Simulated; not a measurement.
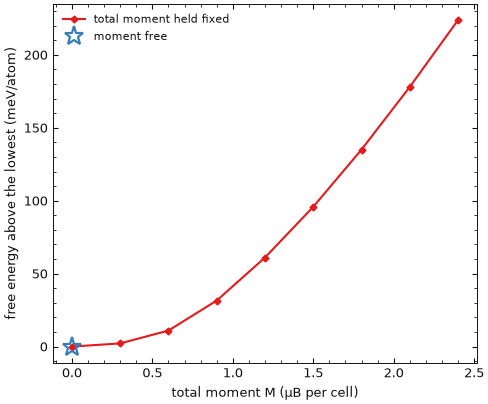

Fixed-spin-moment scan.
The run: V₂H (C2/m, 3 atoms in the cell), by DFT, r2SCAN, PAW, plane waves, scalar-relativistic; cutoff 500 eV, 10×10×6 k-mesh, Fermi–Dirac smearing of 0.1 eV, collinear spins.

**Which total moment is preferred in this cell?**

Among the held moments the energy is lowest at M = 0 μB. The best free run ends at M = 0.0 μB, at or below every held value. Antiparallel orders weren't tried, and these are the states found from these starts; lower ones may exist.

Time and hardware: 11 timed runs behind this took 5.4 to 31 s of wall time each (median 12 s), on 2 threads of Intel Xeon Platinum 8375C (Ice Lake). Shared hosts; development build.
